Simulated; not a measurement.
## Run report: LuPO4, field-gradient calculation

The run: field-gradient calculation of LuPO4 (12 atoms in the cell). Method and program: DFT, PBE, plane waves, PAW, no spin polarisation.

The structure derives from an entry of the Crystallography Open Database. Some settings of this run were made unusual or wrong on purpose. Figures and captions count atoms from 1; the log counts them from 0 in places.

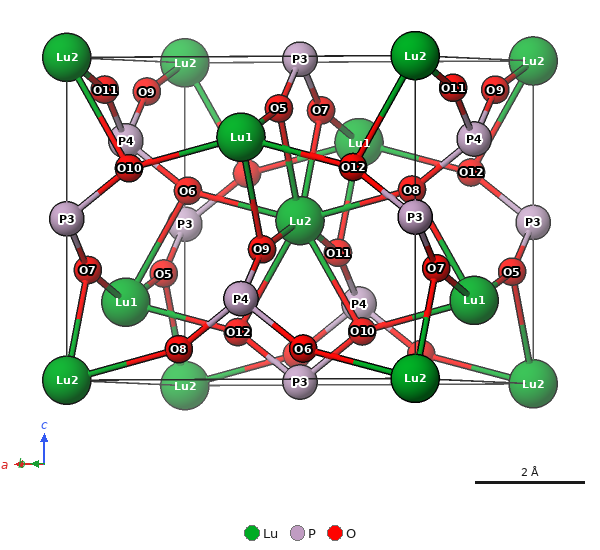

Fig. 1: The structure as given in the input (ball-and-stick view of the cell 2 times as large as that of the calculation, set on its symmetry axes, seen at an oblique angle; atoms are numbered from 1 in the order of the input).

**Input file**
```yaml
crystal:
  lattice:
    - [-3.4045, 3.4045, 2.9884]
    - [3.4045, -3.4045, 2.9884]
    - [3.4045, 3.4045, -2.9884]
  atoms:
    - { symbol: Lu, position: [0.75, 0.25, 0.5] }
    - { symbol: Lu, position: [0.0, 0.0, 0.0] }
    - { symbol: P, position: [0.5, 0.5, 0.0] }
    - { symbol: P, position: [0.25, 0.75, 0.5] }
    - { symbol: O, position: [0.5228, 0.3443, 0.1785] }
    - { symbol: O, position: [0.0943, 0.4158, 0.3215] }
    - { symbol: O, position: [0.1658, 0.3443, 0.8215] }
    - { symbol: O, position: [0.0943, 0.7728, 0.6785] }
    - { symbol: O, position: [0.2272, 0.9057, 0.3215] }
    - { symbol: O, position: [0.6557, 0.4772, 0.8215] }
    - { symbol: O, position: [0.5842, 0.9057, 0.6785] }
    - { symbol: O, position: [0.6557, 0.8342, 0.1785] }
kpoints:
  mp_grid: { grid: [5, 4, 6] }
scf:
  occupations: { method: fermi_dirac, width: 0.02 }
  max_iter: 75
hamiltonian:
  xc: pbe
  pseudopotentials: { kind: paw }
output:
  forces: true
  stress: true
  populations: true
  efg:
    quadrupole_moments_barn: { Lu: 3.49, O: -0.02558 }
    contact_densities: true
```

Launched with:
```bash
dft run input.yaml --threads 1 --pin off --max-ram 2560MiB --backend cpu --events-out ev --progress --plain --runs-dir out
```

**Log**
```
Warning: crystal.symmetry: narrowed to the stabiliser of the k-point mesh — unitary ops 16 → 2; excluded 14 operations that carry a point of the 5×4×6 mesh (shift [0, 0, 0]) off the mesh (the run samples exactly the mesh kpoints.mp_grid names, as under crystal.symmetry.detect: false, and its converged state has the mesh's symmetry, not the crystal's; ε∞, the Born charges and the force constants of a linear response (`dielectric:` by the response, `phonons.method: dfpt`) are averaged over those of the crystal's operations that the state keeps within a tolerance, where `mesh_tensors`, `unaveraged_element` or `gamma_mean_max_change_ev_ang2` stands beside them; a row that `dielectric.field_direction` solves alone is averaged likewise, with nothing beside; a Γ-centred mesh of equal divisions is mapped onto itself by every operation and keeps the whole group, as does a half-shifted one under kpoints.further_shifts: images)
Lu: projections on atomic orbitals take those of the free atom [Kr 4d10] 4f14 5s2 5p6 5d1 6s2, of charge +0.00 (hamiltonian.pseudopotentials.projection_atoms); the dataset's partial waves leave at most 5.1e-5 of an orbital's norm unspanned inside its sphere
Lu: output.efg is read without spin–orbit coupling, which moves field gradients at and beside such atoms by some per cent and up to a factor of two; PAW files take it under magnetization.noncollinear and magnetization.spin_orbit
Engine: dft, aarch64-unknown-linux-gnu
Pseudopotentials: kind: paw
Pseudopotential: Lu, paw, valence charge 25, recommended cutoff 420 eV (normal), Lu.paw
Pseudopotential: P, paw, valence charge 5, recommended cutoff 420 eV (normal), P.paw
Pseudopotential: O, paw, valence charge 6, recommended cutoff 420 eV (normal), O.paw
Functional definition: PBE
  parameter kappa = 0.804
  parameter beta = 0.06672455060314922
  exchange = pbe_x(kappa = kappa, mu = beta*pi^2/3)
  correlation = pbe_c(beta = beta)
Crystal: 12 atoms, lattice volume = 138.550 Å³
Basis set: ecut = 420 eV, 2741 PW (Γ), exchange–correlation on 80×80×80 points (8 copies of the dense FFT grid, shifted against one another)
Bands: 66, of which v1, the nominal top of the filled ones, is band 54 counted from 1 (53 counted from 0)
Symmetry: 2 space group operations
k-points: 62 of 120
Non-local potential: Lu, projectors of the file, l = 0: 3, l = 1: 2, l = 2: 2, l = 3: 3
Non-local potential: P, projectors of the file, l = 0: 2, l = 1: 2, l = 2: 2
Non-local potential: O, projectors of the file, l = 0: 2, l = 1: 2, l = 2: 1
PAW form: soft (Blöchl's): semilocal exchange-correlation on the pseudo side does not see the compensation charge
PAW one-centre angular grid: Lu, 590 points (default); XC on 64 Gauss nodes
PAW one-centre angular grid: P, 110 points (default); XC on 64 Gauss nodes
PAW one-centre angular grid: O, 110 points (default); XC on 64 Gauss nodes
Initial density: superposition of atomic densities (neutral atoms: chi_scale 0, normalization atom), corrected by the library's trained network
Initial wavefunctions: pseudopotential atomic-orbital guess
Functional: x = pbe(κ = 0.804, μ = 0.2195149727645171), c = pbe(β = 0.06672455060314922)
SCF iter   1: F=—  HF=-35531.296813 eV  |F-HF|=—  |Δ(HF+E_count)|=         —  Δρ=3.09e-3  dr2=1.77e-3  ethr=1.77e-3  ⟨swp⟩=7.7  Hψ=19775  notcnv=0  defer=26
preconditioner: auto → Resta (q_TF=auto, 2.617 Å⁻¹)  ε∞=5.1  [insulator: Δε(μ)=6.122 eV  Ē_g=15.875 eV  σ=0.020 eV  W_gap=1.00  n_scr=46 (ndim 8)  ℏωp=32.2 eV  f_vac=0.075  D(μ)=0.00/eV (n_scr^D=0)  ε∞_Penn≈5.1]
SCF iter   2: F=—  HF=-35531.298776 eV  |F-HF|=—  |Δ(HF+E_count)|=   1.96e-3  Δρ=1.63e-3  dr2=6.56e-4  ethr=1.64e-6  ⟨swp⟩=3.1  Hψ=10755  notcnv=0  defer=278
SCF iter   3: F=—  HF=-35531.299257 eV  |F-HF|=—  |Δ(HF+E_count)|=   4.80e-4  Δρ=3.44e-4  dr2=1.00e-4  ethr=6.07e-7  ⟨swp⟩=2.0  Hψ=7489  notcnv=0  defer=278
SCF iter   4: F=—  HF=-35531.299211 eV  |F-HF|=—  |Δ(HF+E_count)|=   4.59e-5  Δρ=1.23e-4  dr2=2.11e-5  ethr=9.28e-8  ⟨swp⟩=3.0  Hψ=7604  notcnv=0  defer=278
SCF iter   5: F=—  HF=-35531.299217 eV  |F-HF|=—  |Δ(HF+E_count)|=   6.50e-6  Δρ=7.32e-5  dr2=7.32e-6  ethr=1.95e-8  ⟨swp⟩=2.0  Hψ=7086  notcnv=0  defer=278
SCF iter   6: F=—  HF=-35531.299221 eV  |F-HF|=—  |Δ(HF+E_count)|=   3.82e-6  Δρ=2.84e-5  dr2=1.03e-6  ethr=6.77e-9  ⟨swp⟩=2.0  Hψ=6994  notcnv=0  defer=278
SCF iter   7: F=—  HF=-35531.299222 eV  |F-HF|=—  |Δ(HF+E_count)|=   7.79e-7  Δρ=1.54e-5  dr2=4.72e-7  ethr=9.58e-10  ⟨swp⟩=2.0  Hψ=6659  notcnv=0  defer=278
SCF iter   8: F=-35531.299222 eV  HF=-35531.299222 eV  |F-HF|=2.17e-8  |Δ(HF+E_count)|=   5.80e-8  Δρ=4.67e-6  dr2=3.41e-8  ethr=9.26e-11  ⟨swp⟩=13.6  Hψ=24513  notcnv=0
SCF 1 converged in 8 iterations: F = -35531.299222 eV  dr2 = 3.41e-8
  greatest PAW one-centre occupation: 0.998 electrons in one spin orbital (limit 2), on the Lu atom at site 1 (counted from 0), in its partial waves of l = 0
```

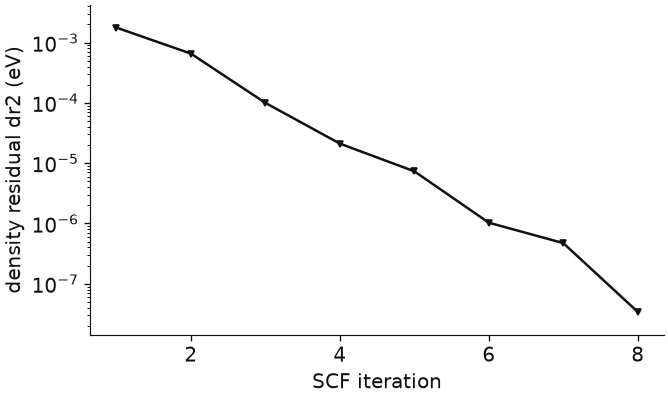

Fig. 2: Convergence of the self-consistent field: density residual dr2 against the SCF iteration. The residual falls at every step.

```
SCF converged after 8 iterations
Free energy (F): -35531.299222 eV
Harris-Foulkes:  -35531.299222 eV  (|F-HF|=2.17e-8)
Internal energy: -35531.299222 eV  (E = F + TS)
E sigma→0 (E₀):  -35531.299222 eV
Fermi energy:    11.567491 eV
--- Per-component energies (eV) ---
  E_band       = -91.566852
  E_kinetic    = 2420.670950
  E_local      = -17576.212731  (includes V_loc(G=0)·N_el)
  E_nonlocal   = 1599.712402
  E_hartree    = 7233.188231
  E_xc         = -1159.846787
  E_vxc        = -1404.823505  (∫ρ·V_xc dr)
  E_paw        = -17155.285441  (= ΣΔE_a)
  E_vpaw       = 402.685240  (= ΣTr[D̂ρ^β])
  E_aug_tail   = 0.020282  (compensation charges beyond the density's cutoff)
  E_ewald      = -10893.546127
  E_smearing   = -0.000000  (= −TS)
  E_closure    = -0.000000  (closes the sum)
  Σ components = -35531.299222   (vs F -35531.299222, Δ=0.00e0)
--- Forces (eV/Å), atoms counted from 1 ---
  atom   1  Lu    -0.00002242    -0.00001663    -0.00001727
  atom   2  Lu     0.00002242     0.00001663     0.00001727
  atom   3  P     -0.00000467    -0.00001128     0.00000033
  atom   4  P      0.00000467     0.00001128    -0.00000033
  atom   5  O     -0.00001021     0.57534920    -0.98223928
  atom   6  O     -0.57535595    -0.00001571    -0.98221561
  atom   7  O      0.00000533    -0.57533371    -0.98219578
  atom   8  O      0.57534353     0.00000221    -0.98220903
  atom   9  O      0.00001021    -0.57534920     0.98223928
  atom  10  O     -0.57534353    -0.00000221     0.98220903
  atom  11  O     -0.00000533     0.57533371     0.98219578
  atom  12  O      0.57535595     0.00001571     0.98221561
  max |Σ_I F_I| component: 2.22e-16 eV/Å
--- Stress (GPa, compression-positive) ---
        5.085925       0.000001      -0.000265
        0.000001       5.085398       0.000202
       -0.000265       0.000202       7.289367
  P = ⅓ Tr σ = 5.8202 GPa (58.202 kbar)
--- PAW observables at the nuclei: V_zz in 10²¹ V/m², potentials from the cell's mean, atoms counted from 1 ---
  atom   1  Lu V_zz =    -0.235217   η = 0.0037   by run symmetry: allowed   C_q = -19.8495 MHz
            electrostatic potential = -13866.461478 V   contact ρ = 6964788.976455 e/Å³
  atom   2  Lu V_zz =    -0.235217   η = 0.0037   by run symmetry: allowed   C_q = -19.8495 MHz
            electrostatic potential = -13866.461478 V   contact ρ = 6964788.976455 e/Å³
  atom   3  P  V_zz =    -0.122664   η = 0.0004   by run symmetry: allowed
            electrostatic potential = -1493.714432 V   contact ρ = 16007.028479 e/Å³
  atom   4  P  V_zz =    -0.122664   η = 0.0004   by run symmetry: allowed
            electrostatic potential = -1493.714432 V   contact ρ = 16007.028479 e/Å³
  atom   5  O  V_zz =    +8.758720   η = 0.3213   by run symmetry: allowed   C_q = -5.4175 MHz
            electrostatic potential = -625.143709 V   contact ρ = 2155.416582 e/Å³
  atom   6  O  V_zz =    +8.758539   η = 0.3213   by run symmetry: allowed   C_q = -5.4173 MHz
            electrostatic potential = -625.143715 V   contact ρ = 2155.416568 e/Å³
  atom   7  O  V_zz =    +8.758396   η = 0.3213   by run symmetry: allowed   C_q = -5.4173 MHz
            electrostatic potential = -625.143666 V   contact ρ = 2155.416577 e/Å³
  atom   8  O  V_zz =    +8.758338   η = 0.3213   by run symmetry: allowed   C_q = -5.4172 MHz
            electrostatic potential = -625.143648 V   contact ρ = 2155.416559 e/Å³
  atom   9  O  V_zz =    +8.758720   η = 0.3213   by run symmetry: allowed   C_q = -5.4175 MHz
            electrostatic potential = -625.143709 V   contact ρ = 2155.416582 e/Å³
  atom  10  O  V_zz =    +8.758338   η = 0.3213   by run symmetry: allowed   C_q = -5.4172 MHz
            electrostatic potential = -625.143648 V   contact ρ = 2155.416559 e/Å³
  atom  11  O  V_zz =    +8.758396   η = 0.3213   by run symmetry: allowed   C_q = -5.4173 MHz
            electrostatic potential = -625.143666 V   contact ρ = 2155.416577 e/Å³
  atom  12  O  V_zz =    +8.758539   η = 0.3213   by run symmetry: allowed   C_q = -5.4173 MHz
            electrostatic potential = -625.143715 V   contact ρ = 2155.416568 e/Å³
--- Band table (eV; the first three rows and the last of 62) ---
  k-point 0: bands = ["-44.9531", "-44.9443", "-15.8974", "-15.8974", "-15.8483", "-15.7812", "-15.6818", "-15.6818", "-12.1758", "-11.6349", "-9.2638", "-9.2580", "-9.0632", "-9.0632", "-8.9299", "-8.9299", "0.0694", "1.2202", "2.5385", "2.8986", "2.8986", "3.3630", "3.8311", "3.8311", "4.3566", "4.7404", "5.2711", "5.4505", "5.4505", "5.4763", "6.2087", "6.2087", "6.3404", "6.3404", "6.3801", "6.3801", "6.3808", "6.4324", "6.4327", "6.4727", "6.5142", "6.6291", "6.6291", "6.6690", "7.1015", "7.3203", "7.3529", "7.3529", "7.6559", "7.6559", "8.0287", "8.0472", "8.0472", "8.5039", "14.6261", "15.1028", "16.0210", "16.1028", "16.1061", "16.1061", "16.4960", "16.4960", "16.8703", "17.0860", "18.0098", "18.6509"]
  k-point 1: bands = ["-44.9525", "-44.9449", "-15.9164", "-15.8875", "-15.8102", "-15.8095", "-15.7022", "-15.6722", "-12.1115", "-11.6427", "-9.2497", "-9.2405", "-9.0983", "-9.0799", "-8.9837", "-8.9496", "0.2444", "1.2972", "2.6503", "2.8425", "2.8533", "3.4822", "3.6705", "3.6739", "4.4840", "4.8424", "5.3994", "5.4281", "5.4394", "5.4697", "6.1968", "6.2538", "6.3107", "6.3222", "6.3595", "6.3760", "6.3798", "6.4331", "6.4418", "6.4754", "6.5092", "6.5667", "6.6152", "6.6257", "7.0359", "7.1733", "7.2580", "7.2839", "7.6042", "7.6495", "8.0217", "8.0461", "8.0488", "8.4212", "14.9441", "15.0056", "15.8327", "15.9999", "16.0053", "16.2054", "16.3137", "16.7181", "17.0764", "17.5541", "18.1686", "18.5990"]
  k-point 2: bands = ["-44.9509", "-44.9465", "-15.9240", "-15.8610", "-15.8579", "-15.7526", "-15.7506", "-15.6720", "-11.9546", "-11.6832", "-9.2241", "-9.1819", "-9.1636", "-9.1181", "-9.0989", "-9.0053", "0.6951", "1.4046", "2.7455", "2.8755", "2.9477", "3.2853", "3.3507", "3.5478", "4.7759", "5.0665", "5.2122", "5.5133", "5.6893", "5.6901", "6.0406", "6.2525", "6.2866", "6.3081", "6.3595", "6.3664", "6.3919", "6.3981", "6.4514", "6.4648", "6.5095", "6.5120", "6.5341", "6.6090", "6.7454", "6.8472", "6.9881", "7.0711", "7.6844", "7.7323", "7.9482", "8.0123", "8.0659", "8.2379", "14.8113", "15.3132", "15.8584", "15.9322", "16.0681", "16.1951", "16.2290", "17.1617", "17.3439", "18.1468", "18.2546", "18.5941"]
  k-point 61: bands = ["-44.9509", "-44.9465", "-15.9309", "-15.8782", "-15.8572", "-15.7539", "-15.7385", "-15.6730", "-11.9044", "-11.6538", "-9.3142", "-9.2250", "-9.1568", "-9.0996", "-9.0865", "-8.9961", "0.7266", "1.3224", "2.8105", "2.9098", "2.9732", "3.1873", "3.4388", "3.5960", "4.8453", "5.0524", "5.2294", "5.5479", "5.5923", "5.7587", "6.0305", "6.2335", "6.2866", "6.3028", "6.3418", "6.3767", "6.3853", "6.3960", "6.4421", "6.4642", "6.4799", "6.5371", "6.5867", "6.6135", "6.7045", "6.8302", "7.0338", "7.1233", "7.4415", "7.6617", "7.9649", "8.0052", "8.0542", "8.2338", "14.9085", "15.3610", "15.7160", "16.1492", "16.1847", "16.2644", "16.4014", "17.0965", "17.2903", "18.1119", "18.1737", "18.5635"]
--- Löwdin populations: 12 sites ---
  site symbol       q [e]
     0     Lu     23.8585
     1     Lu     23.8585
     2      P      2.8012
     3      P      2.8012
     4      O      6.7267
     5      O      6.7267
     6      O      6.7267
     7      O      6.7267
     8      O      6.7267
     9      O      6.7267
    10      O      6.7267
    11      O      6.7267
  spilling = 0.008029 (of n_electrons = 108.000000)
```

**File populations.tsv**
```
# site	symbol	l	j	q
# orbitals = lowdin
# n_electrons = 108.000000
# spilling = 0.008029
# projection_atom_Lu: [Kr 4d10] 4f14 5s2 5p6 5d1 6s2
0	Lu	0_5S	-	1.987191
0	Lu	0_6S	-	0.347420
0	Lu	1_5P	-	5.985438
0	Lu	2_5D	-	1.543136
0	Lu	3_4F	-	13.995286
1	Lu	0_5S	-	1.987191
1	Lu	0_6S	-	0.347420
1	Lu	1_5P	-	5.985438
1	Lu	2_5D	-	1.543136
1	Lu	3_4F	-	13.995286
2	P	0_3S	-	0.761634
2	P	1_3P	-	2.039522
3	P	0_3S	-	0.761634
3	P	1_3P	-	2.039522
4	O	0_2S	-	1.653246
4	O	1_2P	-	5.073452
5	O	0_2S	-	1.653246
5	O	1_2P	-	5.073453
6	O	0_2S	-	1.653246
6	O	1_2P	-	5.073452
7	O	0_2S	-	1.653246
7	O	1_2P	-	5.073451
8	O	0_2S	-	1.653246
8	O	1_2P	-	5.073452
9	O	0_2S	-	1.653246
9	O	1_2P	-	5.073451
10	O	0_2S	-	1.653246
10	O	1_2P	-	5.073452
11	O	0_2S	-	1.653246
11	O	1_2P	-	5.073453
```

**What the run reported**

```json
{"quantity": "outcome", "value": "converged"}
{"quantity": "space group (tolerance 0.01 Å)", "value": "I4₁/amd (141)"}
{"quantity": "electrons treated", "value": "108"}
{"quantity": "free energy", "value": "−35531.2992 eV"}
{"quantity": "Fermi energy", "value": "11.567 eV"}
{"quantity": "gap on the k-point mesh", "value": "6.12 eV"}
{"quantity": "pressure", "value": "5.82 GPa"}
{"quantity": "field gradient V_zz (10²¹ V/m²)", "value": "Lu −0.24, Lu −0.24, P −0.12, P −0.12, O 8.76, O 8.76, O 8.76, O 8.76 (the first 8 of 12 sites)"}
{"quantity": "largest force (length of the vector)", "value": "1.138 eV/Å"}
{"quantity": "hardware", "value": "1 thread of Arm Neoverse V1, 24 GiB of memory available, shared host"}
{"quantity": "wall time", "value": "59 s"}
{"quantity": "peak memory", "value": "0.72 GiB"}
```

The input was spoiled on purpose: a mesh that breaks the symmetry (`kpoints.mp_grid.grid`). It hardly changed the energy here: the run converged to that of the sound run within 1 meV per atom. The program warns: the field gradients leave out spin–orbit coupling; the k-point mesh lowers the symmetry that the run can use.
